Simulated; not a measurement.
## What a change does: single-point calculation on NiSi

System: NiSi (8 atoms in the cell).
Method of the first run: DFT, PBE, plane waves, PAW, Ueff = 8 eV on Ni d, no spin polarisation.

The structure derives from an entry of the Crystallography Open Database. Text and figures count atoms from 1; the logs count them from 0 in places.

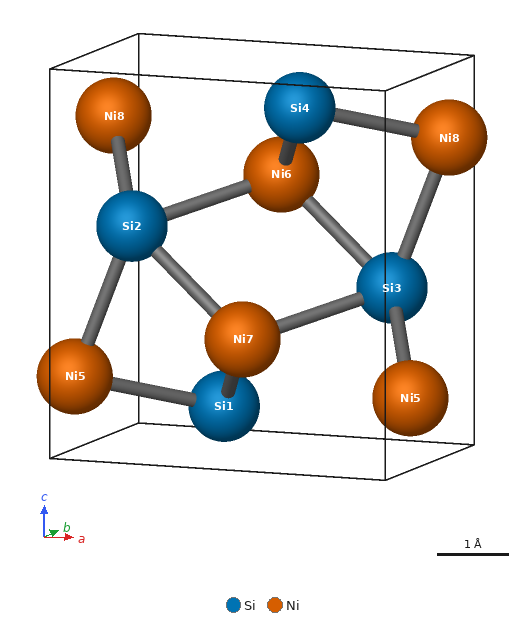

The structure as given in the input (ball-and-stick view of the cell of the calculation, seen slightly off an axis; atoms are numbered from 1 in the order of the input). An atom can appear more than once, as a periodic image.

## Input file, the first run
```yaml
crystal:
  lattice:
    - [5.1540864066, 0.0, 0.0]
    - [0.0, 3.3754900003, 0.0]
    - [0.0, 0.0, 5.619713966]
  atoms:
    - { symbol: Si, position: [0.3212470392, 0.75, 0.084078131] }
    - { symbol: Si, position: [0.1787529608, 0.25, 0.584078131] }
    - { symbol: Si, position: [0.8212470392, 0.75, 0.415921869] }
    - { symbol: Si, position: [0.6787529608, 0.25, 0.915921869] }
    - { symbol: Ni, position: [0.0082175761, 0.25, 0.1884869335] }
    - { symbol: Ni, position: [0.4917824239, 0.75, 0.6884869335] }
    - { symbol: Ni, position: [0.5082175761, 0.25, 0.3115130665] }
    - { symbol: Ni, position: [0.9917824239, 0.75, 0.8115130665] }
basis:
  ecutwfc: 420
kpoints:
  mp_grid: { grid: [8, 12, 8] }
hamiltonian:
  xc: pbe
  hubbard: { sites: [{ species: Ni, l: d, u_eff: 8.0 }], double_counting: fll }
scf:
  occupations: { method: gaussian, width: 0.15 }
  eigensolver: { kind: davidson }
output:
  forces: true
  eigenvalues: true
  stress: true
```

Launched with:
```bash
dft run input.yaml --threads 2 --pin off --max-ram 5120MiB --backend cpu --events-out ev --progress --plain --runs-dir out
```

Hardware: 2 threads of Arm Neoverse V2, 24 GiB of memory available, shared host.

## Output, shortened to warnings, some set-up lines, iterations and results (the first run)
```
Basis set: ecut = 420 eV, 1913 PW (Γ), exchange–correlation on 72×48×80 points (8 copies of the dense FFT grid, shifted against one another)
Symmetry: 8 space group operations
k-points: 175 of 768
Initial density: superposition of atomic densities (chi_scale 0.1, normalization cell, long waves of neutral atoms under a Hubbard term (reshape's long-wave potential 0.00 eV rms, cloud 2.35 Å wide))
[...]
SCF iter   1: F=—  HF=-25895.285596 eV  |F-HF|=—  |Δ(HF+E_count)|=         —  Δρ=1.95e-1  dr2=3.23e1  ethr=3.59e-2  ⟨swp⟩=2.0  Hψ=44965  notcnv=0
SCF iter   2: F=—  HF=-25894.251093 eV  |F-HF|=—  |Δ(HF+E_count)|=    1.03e0  Δρ=1.28e-1  dr2=6.71e0  ethr=3.59e-2  ⟨swp⟩=3.1  Hψ=23897  notcnv=0
SCF iter   3: F=—  HF=-25892.510029 eV  |F-HF|=—  |Δ(HF+E_count)|=    1.74e0  Δρ=5.29e-2  dr2=3.70e0  ethr=7.62e-3  ⟨swp⟩=3.1  Hψ=24220  notcnv=0  defer=1
SCF iter   4: F=—  HF=-25891.914242 eV  |F-HF|=—  |Δ(HF+E_count)|=   5.96e-1  Δρ=1.41e-2  dr2=2.28e-1  ethr=3.03e-4  ⟨swp⟩=4.4  Hψ=41101  notcnv=0  defer=45
SCF iter   5: F=—  HF=-25891.883583 eV  |F-HF|=—  |Δ(HF+E_count)|=   3.07e-2  Δρ=6.59e-3  dr2=3.33e-2  ethr=2.59e-4  ⟨swp⟩=2.7  Hψ=18171  notcnv=0  defer=15
SCF iter   6: F=—  HF=-25891.869624 eV  |F-HF|=—  |Δ(HF+E_count)|=   1.40e-2  Δρ=1.15e-3  dr2=1.57e-3  ethr=3.79e-5  ⟨swp⟩=3.3  Hψ=23312  notcnv=0  defer=7
SCF iter   7: F=—  HF=-25891.869794 eV  |F-HF|=—  |Δ(HF+E_count)|=   1.69e-4  Δρ=1.04e-3  dr2=8.08e-4  ethr=1.79e-6  ⟨swp⟩=3.1  Hψ=24224  notcnv=0  defer=1
SCF iter   8: F=—  HF=-25891.869686 eV  |F-HF|=—  |Δ(HF+E_count)|=   1.08e-4  Δρ=1.21e-4  dr2=1.13e-5  ethr=9.19e-7  ⟨swp⟩=3.0  Hψ=18082  notcnv=0  defer=1
SCF iter   9: F=—  HF=-25891.869694 eV  |F-HF|=—  |Δ(HF+E_count)|=   7.80e-6  Δρ=1.16e-4  dr2=1.06e-5  ethr=1.28e-8  ⟨swp⟩=4.9  Hψ=27296  notcnv=0  defer=1
SCF iter  10: F=—  HF=-25891.869692 eV  |F-HF|=—  |Δ(HF+E_count)|=   1.38e-6  Δρ=2.62e-5  dr2=4.84e-7  ethr=1.21e-8  ⟨swp⟩=2.0  Hψ=17043  notcnv=0  defer=2
SCF iter  11: F=-25891.869692 eV  HF=-25891.869692 eV  |F-HF|=1.17e-8  |Δ(HF+E_count)|=   1.32e-8  Δρ=3.50e-6  dr2=1.54e-8  ethr=5.50e-10  ⟨swp⟩=4.0  Hψ=22822  notcnv=0  …
SCF 1 converged in 11 iterations: F = -25891.869692 eV  dr2 = 1.54e-8
  Residual-converged pass: ⟨swp⟩=3.0  Hψ=23691  notcnv=0  max |occ|·‖R‖ = 6.6e-6 eV (tolerance 6.7e-6 eV)  dr2=1.57e-8  dr2_onsite=1.52e-8  max |Δocc| = 1.2e-8
SCF converged after 11 iterations
Free energy (F): -25891.869692 eV
Harris-Foulkes:  -25891.869692 eV  (|F-HF|=1.17e-8)
Internal energy: -25891.851852 eV  (E = F + TS)
E sigma→0 (E₀):  -25891.860772 eV
Entropy (-TS):   -0.017840 eV (-2.230 meV/atom)
Fermi energy:    13.989470 eV
--- Per-component energies (eV) ---
  E_band       = -1320.122623
  E_kinetic    = 1324.557883
  E_local      = -18067.395820  (includes V_loc(G=0)·N_el)
  E_nonlocal   = 2682.577207
  E_hartree    = 7834.783165
  E_xc         = -566.020361
  E_vxc        = -632.816295  (∫ρ·V_xc dr)
  E_hubbard    = 12.889188  (on-site DFT+U / exact-exchange correction)
  E_vhub       = -119.772626  (the Hubbard potential's part of the band-sum identity)
  E_paw        = -8605.671149  (= ΣΔE_a)
  E_vpaw       = -2176.825946  (= ΣTr[D̂ρ^β])
  E_aug_tail   = 0.002226  (compensation charges beyond the density's cutoff)
  E_ewald      = -10507.574193
  E_smearing   = -0.017840  (= −TS)
  E_closure    = -0.000000  (closes the sum)
  Σ components = -25891.869692   (vs F -25891.869692, Δ=0.00e0)
--- Forces (eV/Å), atoms counted from 1 ---
  atom   1  Si    -0.03842033     0.00000000     0.01744849
  atom   2  Si     0.03842033    -0.00000000     0.01744849
  atom   3  Si    -0.03842033     0.00000000    -0.01744849
  atom   4  Si     0.03842033     0.00000000    -0.01744849
  atom   5  Ni     0.03013264     0.00000000     0.02105637
  atom   6  Ni    -0.03013264     0.00000000     0.02105637
  atom   7  Ni     0.03013264    -0.00000000    -0.02105637
  atom   8  Ni    -0.03013264    -0.00000000    -0.02105637
  max |Σ_I F_I| component: 1.39e-17 eV/Å
--- Stress (GPa, compression-positive) ---
       -0.420222      -0.000000      -0.000000
       -0.000000      -1.702660      -0.000000
       -0.000000      -0.000000      -0.408758
  P = ⅓ Tr σ = -0.8439 GPa (-8.439 kbar)
Occupation matrices written to [file]
```

For the second run the input was changed thus:
```diff
-  hubbard: { sites: [{ species: Ni, l: d, u_eff: 8.0 }], double_counting: fll }
-  eigensolver: { kind: davidson }
+  write_density: true
+  write_potential: true
+  elf: true
+  volumetric_format: npy
```

Predict how the results change.

The total energies belong to different models, so their difference says nothing on which is more stable or more accurate. The pressure goes from −0.84 to 0.01 GPa. The largest force goes from 0.042 to 0.012 eV/Å. The SCF takes 6 iterations against 11. On the same kind of shared host the second run took about 0.58 times as long. The two runs start from different initial densities, which also moves the count.

## Output, shortened to warnings, some set-up lines, iterations and results (the second run)
```
Basis set: ecut = 420 eV, 1913 PW (Γ), exchange–correlation on 72×48×80 points (8 copies of the dense FFT grid, shifted against one another)
Symmetry: 8 space group operations
k-points: 175 of 768
Initial density: superposition of atomic densities (neutral atoms: chi_scale 0, normalization atom), corrected by the library's trained network
[...]
SCF iter   1: F=—  HF=-25906.164867 eV  |F-HF|=—  |Δ(HF+E_count)|=         —  Δρ=3.31e-3  dr2=2.51e-3  ethr=1.77e-3  ⟨swp⟩=7.0  Hψ=35769  notcnv=0
SCF iter   2: F=—  HF=-25906.165150 eV  |F-HF|=—  |Δ(HF+E_count)|=   2.84e-4  Δρ=1.94e-3  dr2=1.37e-3  ethr=2.86e-6  ⟨swp⟩=2.0  Hψ=18240  notcnv=0
SCF iter   3: F=—  HF=-25906.165304 eV  |F-HF|=—  |Δ(HF+E_count)|=   1.54e-4  Δρ=7.62e-4  dr2=3.13e-4  ethr=1.55e-6  ⟨swp⟩=2.0  Hψ=12306  notcnv=0
SCF iter   4: F=—  HF=-25906.165265 eV  |F-HF|=—  |Δ(HF+E_count)|=   3.91e-5  Δρ=2.39e-4  dr2=3.78e-5  ethr=3.56e-7  ⟨swp⟩=2.2  Hψ=11954  notcnv=0
SCF iter   5: F=—  HF=-25906.165259 eV  |F-HF|=—  |Δ(HF+E_count)|=   6.20e-6  Δρ=6.43e-5  dr2=3.60e-6  ethr=4.30e-8  ⟨swp⟩=2.2  Hψ=13705  notcnv=0
SCF iter   6: F=-25906.165258 eV  HF=-25906.165258 eV  |F-HF|=3.01e-9  |Δ(HF+E_count)|=   5.77e-7  Δρ=9.35e-6  dr2=7.01e-8  ethr=1.14e-10  ⟨swp⟩=11.7  Hψ=71369  notcnv=0
SCF 1 converged in 6 iterations: F = -25906.165258 eV  dr2 = 7.01e-8
SCF converged after 6 iterations
Free energy (F): -25906.165258 eV
Harris-Foulkes:  -25906.165258 eV  (|F-HF|=3.01e-9)
Internal energy: -25906.143670 eV  (E = F + TS)
E sigma→0 (E₀):  -25906.154464 eV
Entropy (-TS):   -0.021588 eV (-2.698 meV/atom)
Fermi energy:    14.554278 eV
--- Per-component energies (eV) ---
  E_band       = -1316.190348
  E_kinetic    = 1308.920457
  E_local      = -17897.836455  (includes V_loc(G=0)·N_el)
  E_nonlocal   = 2636.234350
  E_hartree    = 7691.328675
  E_xc         = -568.773930
  E_vxc        = -636.423671  (∫ρ·V_xc dr)
  E_paw        = -8568.444776  (= ΣΔE_a)
  E_vpaw       = -2109.764206  (= ΣTr[D̂ρ^β])
  E_aug_tail   = 0.002201  (compensation charges beyond the density's cutoff)
  E_ewald      = -10507.574193
  E_smearing   = -0.021588  (= −TS)
  E_closure    = -0.000000  (closes the sum)
  Σ components = -25906.165258   (vs F -25906.165258, Δ=0.00e0)
--- Forces (eV/Å), atoms counted from 1 ---
  atom   1  Si    -0.01100495     0.00000000     0.00558975
  atom   2  Si     0.01100495    -0.00000000     0.00558975
  atom   3  Si    -0.01100495     0.00000000    -0.00558975
  atom   4  Si     0.01100495    -0.00000000    -0.00558975
  atom   5  Ni     0.00122964     0.00000000     0.00506408
  atom   6  Ni    -0.00122964     0.00000000     0.00506408
  atom   7  Ni     0.00122964    -0.00000000    -0.00506408
  atom   8  Ni    -0.00122964    -0.00000000    -0.00506408
  max |Σ_I F_I| component: 3.47e-18 eV/Å
--- Stress (GPa, compression-positive) ---
        0.076853      -0.000000      -0.000000
       -0.000000       0.031080      -0.000000
       -0.000000      -0.000000      -0.074377
  P = ⅓ Tr σ = 0.0112 GPa (0.112 kbar)
```

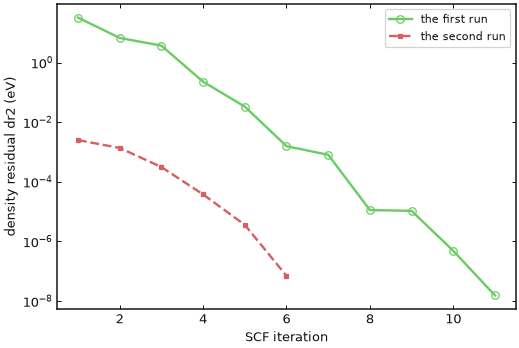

Convergence of the two runs: density residual dr2 against the SCF iteration. The first run takes 11 iterations in all, and the second run takes 6.

## The two runs side by side

```tsv
quantity	the first run	the second run
outcome	converged	converged
free energy per atom (eV)	−3236.4837	−3238.2707
energy per atom, smearing taken to zero (eV)	−3236.4826	−3238.2693
gap on the mesh (eV)	0.00	0.00
pressure (GPa)	−0.84	0.01
largest force (eV/Å)	0.042	0.012
SCF iterations	11	6
irreducible k-points	175	175
plane waves at Γ	1913	1913
wall time (shared host)	47 s	27 s
```

For both runs: The run has no spin polarisation, so a magnetic state may lie lower.
